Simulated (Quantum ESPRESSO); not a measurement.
**HfTe₂: band-structure run (part 1 of 2)**

HfTe₂ (3 atoms in the cell), computed with Kohn-Sham DFT of a periodic cell, PBE, spin-orbit coupling, PseudoDojo 0.4 FR PBE standard, no spin polarisation (Quantum ESPRESSO 7.5).

The structure derives from a Materials Project entry.

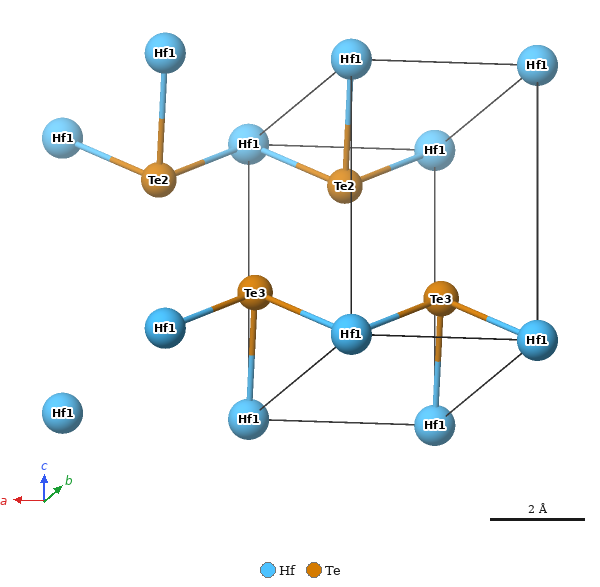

Figure 1. The structure (ball-and-stick view of the cell of the calculation, repeated 2 × 1 × 1, seen at an oblique angle; atoms are numbered from 1 in the order of the input).

Input
```
&CONTROL
  calculation = 'scf'
  prefix = 'pwscf'
  outdir = './tmp'
  pseudo_dir = './pseudo'
  tprnfor = .true.
  tstress = .true.
  disk_io = 'low'
/
&SYSTEM
  ibrav = 0
  A = 3.99240015
  nat = 3
  ntyp = 2
  ecutwfc = 80
  nbnd = 62
  occupations = 'smearing'
  smearing = 'fd'
  degauss = 0.00367493
  noncolin = .true.
  lspinorb = .true.
/
&ELECTRONS
  conv_thr = 6d-10
  electron_maxstep = 120
  mixing_beta = 0.5
/
ATOMIC_SPECIES
Hf   178.4900 Hf.upf
Te   127.6000 Te.upf
CELL_PARAMETERS alat
   1.0000000006    0.0000000000    0.0000000000
  -0.5000000003    0.8660254043    0.0000000000
   0.0000000000    0.0000000000    1.7614373424
ATOMIC_POSITIONS alat
Hf     0.0000000000    0.0000000000    0.0000000000
Te     0.5000000003    0.2886751347    1.3258327427
Te    -0.0000000001    0.5773502696    0.4356045997
K_POINTS automatic
7 7 3 0 0 0
```

File bands.in
```
&CONTROL
  calculation = 'bands'
  prefix = 'pwscf'
  outdir = './tmp'
  pseudo_dir = './pseudo'
  disk_io = 'low'
  verbosity = 'high'
/
&SYSTEM
  ibrav = 0
  A = 3.99240015
  nat = 3
  ntyp = 2
  ecutwfc = 80
  nbnd = 62
  occupations = 'smearing'
  smearing = 'fd'
  degauss = 0.00367493
  noncolin = .true.
  lspinorb = .true.
/
&ELECTRONS
  conv_thr = 1d-08
  electron_maxstep = 120
  mixing_beta = 0.5
  diago_full_acc = .true.
/
ATOMIC_SPECIES
Hf   178.4900 Hf.upf
Te   127.6000 Te.upf
CELL_PARAMETERS alat
   1.0000000006    0.0000000000    0.0000000000
  -0.5000000003    0.8660254043    0.0000000000
   0.0000000000    0.0000000000    1.7614373424
ATOMIC_POSITIONS alat
Hf     0.0000000000    0.0000000000    0.0000000000
Te     0.5000000003    0.2886751347    1.3258327427
Te    -0.0000000001    0.5773502696    0.4356045997
K_POINTS crystal
60
 0.0000000000  0.0000000000  0.0000000000 1
 0.0625000000  0.0000000000  0.0000000000 1
 0.1250000000  0.0000000000  0.0000000000 1
 0.1875000000  0.0000000000  0.0000000000 1
 0.2500000000  0.0000000000  0.0000000000 1
 0.3125000000  0.0000000000  0.0000000000 1
 0.3750000000  0.0000000000  0.0000000000 1
 0.4375000000  0.0000000000  0.0000000000 1
 0.5000000000  0.0000000000  0.0000000000 1
 0.4583333333  0.0833333333  0.0000000000 1
 0.4166666667  0.1666666667  0.0000000000 1
 0.3750000000  0.2500000000  0.0000000000 1
 0.3333333333  0.3333333333  0.0000000000 1
 0.2962962963  0.2962962963  0.0000000000 1
 0.2592592593  0.2592592593  0.0000000000 1
 0.2222222222  0.2222222222  0.0000000000 1
 0.1851851852  0.1851851852  0.0000000000 1
 0.1481481481  0.1481481481  0.0000000000 1
 0.1111111111  0.1111111111  0.0000000000 1
 0.0740740741  0.0740740741  0.0000000000 1
 0.0370370370  0.0370370370  0.0000000000 1
 0.0000000000  0.0000000000  0.0000000000 1
 0.0000000000  0.0000000000  0.1250000000 1
 0.0000000000  0.0000000000  0.2500000000 1
 0.0000000000  0.0000000000  0.3750000000 1
 0.0000000000  0.0000000000  0.5000000000 1
 0.0625000000  0.0000000000  0.5000000000 1
 0.1250000000  0.0000000000  0.5000000000 1
 0.1875000000  0.0000000000  0.5000000000 1
 0.2500000000  0.0000000000  0.5000000000 1
 0.3125000000  0.0000000000  0.5000000000 1
 0.3750000000  0.0000000000  0.5000000000 1
 0.4375000000  0.0000000000  0.5000000000 1
 0.5000000000  0.0000000000  0.5000000000 1
 0.4666666667  0.0666666667  0.5000000000 1
 0.4333333333  0.1333333333  0.5000000000 1
 0.4000000000  0.2000000000  0.5000000000 1
 0.3666666667  0.2666666667  0.5000000000 1
 0.3333333333  0.3333333333  0.5000000000 1
 0.3030303030  0.3030303030  0.5000000000 1
 0.2727272727  0.2727272727  0.5000000000 1
 0.2424242424  0.2424242424  0.5000000000 1
 0.2121212121  0.2121212121  0.5000000000 1
 0.1818181818  0.1818181818  0.5000000000 1
 0.1515151515  0.1515151515  0.5000000000 1
 0.1212121212  0.1212121212  0.5000000000 1
 0.0909090909  0.0909090909  0.5000000000 1
 0.0606060606  0.0606060606  0.5000000000 1
 0.0303030303  0.0303030303  0.5000000000 1
 0.0000000000  0.0000000000  0.5000000000 1
 0.5000000000  0.0000000000  0.5000000000 1
 0.5000000000  0.0000000000  0.3750000000 1
 0.5000000000  0.0000000000  0.2500000000 1
 0.5000000000  0.0000000000  0.1250000000 1
 0.5000000000  0.0000000000  0.0000000000 1
 0.3333333333  0.3333333333  0.0000000000 1
 0.3333333333  0.3333333333  0.1250000000 1
 0.3333333333  0.3333333333  0.2500000000 1
 0.3333333333  0.3333333333  0.3750000000 1
 0.3333333333  0.3333333333  0.5000000000 1
```

Hardware: 1 thread of Intel Xeon @ 2.50GHz (Skylake/Cascade Lake), 64 GiB of memory available, shared host.

Launched with:
```bash
OMP_NUM_THREADS=1 pw.x -in pw.in > pw.out
OMP_NUM_THREADS=1 pw.x -in bands.in > bands.out
```

What the program printed
```
This program is part of the open-source Quantum ESPRESSO suite
     for quantum simulation of materials; please cite
         "P. Giannozzi et al., J. Phys.:Condens. Matter 21 395502 (2009);
         "P. Giannozzi et al., J. Phys.:Condens. Matter 29 465901 (2017);
         "P. Giannozzi et al., J. Chem. Phys. 152 154105 (2020);
          URL
     in publications or presentations arising from this work. More details at

     Message from routine setup:
     using ibrav=0 with symmetry is DISCOURAGED, use correct ibrav instead

     G-vector sticks info
     --------------------
     sticks:   dense  smooth     PW     G-vecs:    dense   smooth      PW
     Sum        1261    1261    349                63375    63375    9317

     Using Slab Decomposition

     bravais-lattice index     =            0
     lattice parameter (alat)  =       7.5445  a.u.
     unit-cell volume          =     655.0834 (a.u.)^3
     number of atoms/cell      =            3
     number of atomic types    =            2
     number of electrons       =        44.00
     number of Kohn-Sham states=           62
     kinetic-energy cutoff     =      80.0000  Ry
     charge density cutoff     =     320.0000  Ry
     scf convergence threshold =      6.0E-10
     mixing beta               =       0.5000
     number of iterations used =            8  plain     mixing
     Exchange-correlation= PBE
                           (   1   4   3   4   0   0   0)
     Non magnetic calculation with spin-orbit

     celldm(1)=   7.544543  celldm(2)=   0.000000  celldm(3)=   0.000000
     celldm(4)=   0.000000  celldm(5)=   0.000000  celldm(6)=   0.000000

     crystal axes: (cart. coord. in units of alat)
               a(1) = (   1.000000   0.000000   0.000000 )
               a(2) = (  -0.500000   0.866025   0.000000 )
               a(3) = (   0.000000   0.000000   1.761437 )

     reciprocal axes: (cart. coord. in units 2 pi/alat)
               b(1) = (  1.000000  0.577350 -0.000000 )
               b(2) = (  0.000000  1.154701  0.000000 )
               b(3) = (  0.000000 -0.000000  0.567718 )

     PseudoPot. # 1 for Hf read from file:
     Hf.upf
     Pseudo is Norm-conserving + core correction, Zval = 12.0
     Generated using ONCVPSP code by D. R. Hamann
     Using radial grid of 1716 points, 14 beta functions with:
                l(1) =   0
                l(2) =   0
                l(3) =   1
                l(4) =   1
                l(5) =   1
                l(6) =   1
                l(7) =   2
                l(8) =   2
                l(9) =   2
               l(10) =   2
               l(11) =   3
               l(12) =   3
               l(13) =   3
               l(14) =   3

     PseudoPot. # 2 for Te read from file:
     Te.upf
     Pseudo is Norm-conserving + core correction, Zval = 16.0
     Generated using ONCVPSP code by D. R. Hamann
     Using radial grid of 1324 points, 10 beta functions with:
                l(1) =   0
                l(2) =   0
                l(3) =   1
                l(4) =   1
                l(5) =   1
                l(6) =   1
                l(7) =   2
                l(8) =   2
                l(9) =   2
               l(10) =   2

     atomic species   valence    mass     pseudopotential
     Hf               12.00   178.49000     Hf( 1.00)
     Te               16.00   127.60000     Te( 1.00)

     12 Sym. Ops., with inversion, found

   Cartesian axes

     site n.     atom                  positions (alat units)
         1        Hf     tau(   1) = (   0.0000000   0.0000000   0.0000000  )
         2        Te     tau(   2) = (   0.5000000   0.2886751   1.3258327  )
         3        Te     tau(   3) = (  -0.0000000   0.5773503   0.4356046  )

     number of k points=    20  Fermi-Dirac smearing, width (Ry)=  0.0037
                       cart. coord. in units 2pi/alat
        k(    1) = (   0.0000000   0.0000000   0.0000000), wk =   0.0068027
        k(    2) = (   0.0000000   0.0000000   0.1892394), wk =   0.0136054
        k(    3) = (   0.0000000   0.1649572   0.0000000), wk =   0.0408163
        k(    4) = (   0.0000000   0.1649572   0.1892394), wk =   0.0408163
        k(    5) = (   0.0000000   0.3299144   0.0000000), wk =   0.0408163
        k(    6) = (   0.0000000   0.3299144   0.1892394), wk =   0.0408163
        k(    7) = (   0.0000000   0.4948717   0.0000000), wk =   0.0408163
        k(    8) = (   0.0000000   0.4948717   0.1892394), wk =   0.0408163
        k(    9) = (   0.1428571   0.2474358   0.0000000), wk =   0.0408163
        k(   10) = (   0.1428571   0.2474358   0.1892394), wk =   0.0816327
        k(   11) = (   0.1428571   0.4123930   0.0000000), wk =   0.0816327
        k(   12) = (   0.1428571   0.4123930   0.1892394), wk =   0.0816327
        k(   13) = (   0.1428571   0.5773503   0.0000000), wk =   0.0408163
        k(   14) = (   0.1428571   0.5773503   0.1892394), wk =   0.0816327
        k(   15) = (   0.2857143   0.4948717   0.0000000), wk =   0.0408163
        k(   16) = (   0.2857143   0.4948717   0.1892394), wk =   0.0816327
        k(   17) = (   0.0000000   0.1649572  -0.1892394), wk =   0.0408163
        k(   18) = (   0.0000000   0.3299144  -0.1892394), wk =   0.0408163
        k(   19) = (   0.0000000   0.4948717  -0.1892394), wk =   0.0408163
        k(   20) = (  -0.1428571   0.4123930  -0.1892394), wk =   0.0816327

     Dense  grid:    63375 G-vectors     FFT dimensions: (  45,  45,  75)

     Initial potential from superposition of free atoms

     starting charge      43.9977, renormalised to      44.0000
     Starting wfcs are   56 randomized atomic wfcs +    6 random wfcs

     Self-consistent Calculation

     iteration #  1     ecut=    80.00 Ry     beta= 0.50
     Davidson diagonalization with overlap
     ethr =  1.00E-02,  avg # of iterations =  5.5

     Threshold (ethr) on eigenvalues was too large:
     Diagonalizing with lowered threshold

     Davidson diagonalization with overlap
     ethr =  1.63E-04,  avg # of iterations =  5.2

     total energy              =    -532.48201623 Ry
     estimated scf accuracy    <       0.07271869 Ry

     iteration #  2     ecut=    80.00 Ry     beta= 0.50
     Davidson diagonalization with overlap
     ethr =  1.65E-04,  avg # of iterations =  2.0

     total energy              =    -532.48502178 Ry
     estimated scf accuracy    <       0.03649444 Ry

     iteration #  3     ecut=    80.00 Ry     beta= 0.50
     Davidson diagonalization with overlap
     ethr =  8.29E-05,  avg # of iterations =  2.6

     total energy              =    -532.49303716 Ry
     estimated scf accuracy    <       0.02327902 Ry

     iteration #  4     ecut=    80.00 Ry     beta= 0.50
     Davidson diagonalization with overlap
     ethr =  5.29E-05,  avg # of iterations =  1.4

     total energy              =    -532.49601270 Ry
     estimated scf accuracy    <       0.00063864 Ry

     iteration #  5     ecut=    80.00 Ry     beta= 0.50
     Davidson diagonalization with overlap
     ethr =  1.45E-06,  avg # of iterations =  6.7

     total energy              =    -532.49607111 Ry
     estimated scf accuracy    <       0.00003982 Ry

     iteration #  6     ecut=    80.00 Ry     beta= 0.50
     Davidson diagonalization with overlap
     ethr =  9.05E-08,  avg # of iterations =  2.0

     total energy              =    -532.49607970 Ry
     estimated scf accuracy    <       0.00000777 Ry

     iteration #  7     ecut=    80.00 Ry     beta= 0.50
     Davidson diagonalization with overlap
     ethr =  1.77E-08,  avg # of iterations =  1.9

     total energy              =    -532.49608089 Ry
     estimated scf accuracy    <       0.00000006 Ry

     iteration #  8     ecut=    80.00 Ry     beta= 0.50
     Davidson diagonalization with overlap
     ethr =  1.38E-10,  avg # of iterations =  4.0

     total energy              =    -532.49608093 Ry
     estimated scf accuracy    <       0.00000003 Ry

     iteration #  9     ecut=    80.00 Ry     beta= 0.50
     Davidson diagonalization with overlap
     ethr =  7.87E-11,  avg # of iterations =  2.0

     total energy              =    -532.49608094 Ry
     estimated scf accuracy    <          7.5E-10 Ry

     iteration # 10     ecut=    80.00 Ry     beta= 0.50
     Davidson diagonalization with overlap
     ethr =  1.71E-12,  avg # of iterations =  3.1

     End of self-consistent calculation

          k = 0.0000 0.0000 0.0000 (  7933 PWs)   bands (ev):

   -53.6551 -53.6551 -28.0840 -28.0840 -28.0785 -28.0785 -28.0778 -28.0778
   -28.0649 -28.0649 -27.9302 -27.9302 -26.6167 -26.6167 -26.6113 -26.6113
   -26.6081 -26.6081 -26.6080 -26.6080 -26.5970 -26.5970 -26.5928 -26.5928
   -20.1956 -20.1956 -20.1795 -20.1795  -2.8950  -2.8950  -1.6134  -1.6134
     4.2100   4.2100   6.8286   6.8286   7.0862   7.0862   8.4641   8.4641
     9.5109   9.5109   9.8247   9.8247   9.8994   9.8994  10.0878  10.0878
    10.2449  10.2449  13.0132  13.0132  13.3004  13.3004  13.3276  13.3276
    13.5291  13.5291  16.2598  16.2598  16.5921  16.5921

          k = 0.0000 0.0000 0.1892 (  7928 PWs)   bands (ev):

   -53.6551 -53.6551 -28.0843 -28.0843 -28.0786 -28.0786 -28.0778 -28.0778
   -28.0645 -28.0645 -27.9303 -27.9303 -26.6167 -26.6167 -26.6113 -26.6113
   -26.6085 -26.6085 -26.6076 -26.6076 -26.5967 -26.5967 -26.5931 -26.5931
   -20.1956 -20.1956 -20.1795 -20.1795  -2.7680  -2.7680  -1.8339  -1.8339
     4.8635   4.8635   6.8565   6.8565   7.1094   7.1094   7.3407   7.3407
     9.0718   9.0718   9.7205   9.7205  10.0091  10.0091  10.0765  10.0765
    10.5553  10.5553  13.2386  13.2386  13.5564  13.5564  13.6621  13.6621
    14.6550  14.6550  16.2354  16.2354  16.6302  16.6302

          k = 0.0000 0.1650 0.0000 (  7927 PWs)   bands (ev):

   -53.6548 -53.6548 -28.0864 -28.0864 -28.0780 -28.0780 -28.0748 -28.0748
   -28.0650 -28.0650 -27.9328 -27.9328 -26.6165 -26.6165 -26.6123 -26.6123
   -26.6079 -26.6079 -26.6060 -26.6060 -26.5967 -26.5967 -26.5928 -26.5928
   -20.1979 -20.1979 -20.1880 -20.1880  -2.6929  -2.6929  -1.5644  -1.5644
     4.4624   4.4624   6.4713   6.4713   7.0396   7.0396   7.6656   7.6656
     8.6271   8.6271   9.1069   9.1069   9.8888   9.8888  10.6247  10.6247
    10.8591  10.8591  12.6589  12.6589  13.0911  13.0911  14.3815  14.3815
    14.6795  14.6795  16.1076  16.1076  17.0996  17.0996

          k = 0.0000 0.1650 0.1892 (  7915 PWs)   bands (ev):
```

Time and hardware: the PBE band structure with spin-orbit coupling behind this (3 atoms in its input) took 22 min of wall time on one thread of Intel Xeon Platinum 8259CL (Skylake/Cascade Lake). The machine was shared with other jobs.
